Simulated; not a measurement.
**EuS: density, localisation and related maps**

```yaml
crystal:
  lattice:
    - [5.95700, 0.00000, 0.00000]
    - [0.00000, 5.95700, 0.00000]
    - [0.00000, 0.00000, 5.95700]
  atoms:
    - { symbol: Eu, position: [0.00000, 0.00000, 0.00000] }
    - { symbol: Eu, position: [0.50000, 0.50000, 0.00000] }
    - { symbol: Eu, position: [0.50000, 0.00000, 0.50000] }
    - { symbol: Eu, position: [0.00000, 0.50000, 0.50000] }
    - { symbol: S, position: [0.50000, 0.00000, 0.00000] }
    - { symbol: S, position: [0.00000, 0.50000, 0.00000] }
    - { symbol: S, position: [0.00000, 0.00000, 0.50000] }
    - { symbol: S, position: [0.50000, 0.50000, 0.50000] }
```

Space group Fm-3m; Hubbard U of 9 eV on Eu f only; spin-polarised.

The calculation used DFT PBE+U, scalar-relativistic, plane waves, PAW.

Core electrons are frozen (PAW), and the valence fields are smoothed inside the atomic spheres.

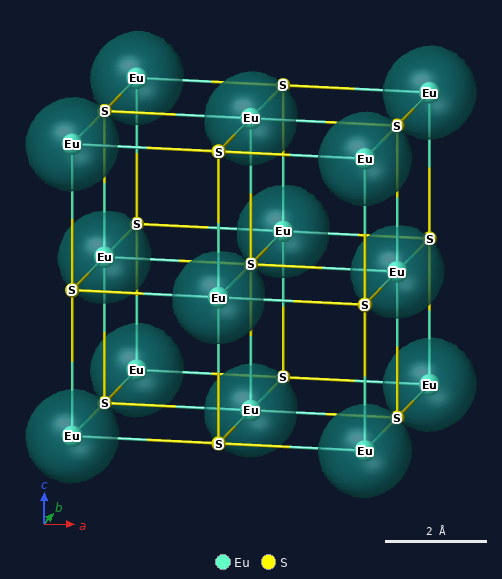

Figure 1. Isosurface of the magnetisation density (up minus down) at +0.2 e/Å³ (teal), seen slightly off an axis. Sticks mark near contacts.

### Where is the spin, and how is it ordered?

The spin density sits on Eu: +6.9 μB (×4) in one cell of 8 atoms, with smaller moments on S (up to −0.07 μB): parallel moments (a ferromagnetic arrangement) in this solution. The cell of the calculation (4 atoms) carries 14.0 μB of net spin moment.

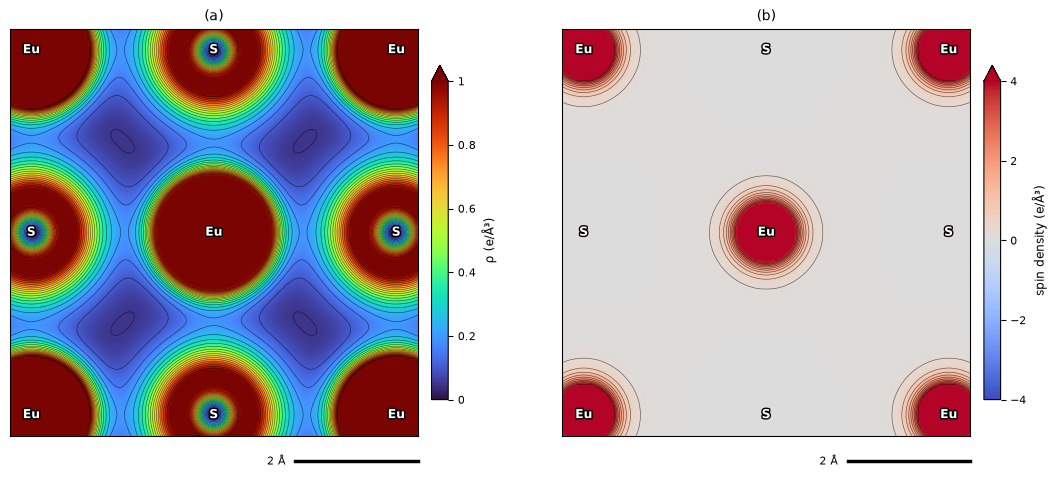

Figure 2. (a) valence charge density (pseudo); (b) magnetisation density (up minus down) on the (001) plane of the conventional cell.

### What does the map show?

Atoms in the plane: Eu and S. Eu–S (2.98 Å): ρ is about 0.2 e/Å³ halfway. Between the atoms the lowest density in this plane is 0.05 e/Å³.

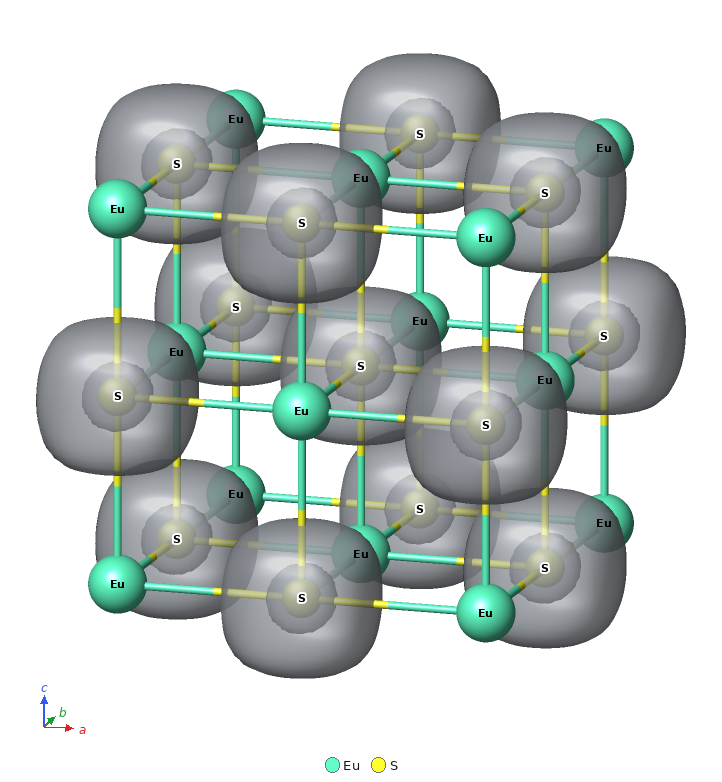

Figure 3. Isosurface of the electron localisation function at 0.7 (grey), seen slightly off an axis. Only the valence region is drawn (cores and ρ < 0.01 e/Å³ removed). Sticks mark near contacts.

### Describe the localisation domains.

At this value the surface marks out four regions wrapped around S (the valence shell of each), counted in one cell of 8 atoms. Any copies at cell faces, edges or corners count once. Profiles from the grid: Eu–S (2.98 Å): the ELF peaks at about 0.85 in the valence shell of S, 0.9 Å from its nucleus, and drops to about 0.10 between the two atoms (no localised pair shows between them).

### Does the calculation give a band gap?

It is gapped, with a Kohn–Sham gap of 1.2 eV on the k-point mesh, an upper bound to the gap of this method.

The PBE+U single point behind this (4 atoms in its input) took 4.5 min (wall time) on 2 threads of AMD EPYC 7R43 (Zen 3), with a peak memory of 0.8 GiB. Launch command: `dft run input.yaml --threads 2 --pin off --max-ram 6144MiB --backend cpu --events-out ev --progress --plain --runs-dir out`. The host was shared, so the time is rough. The program was a development build.
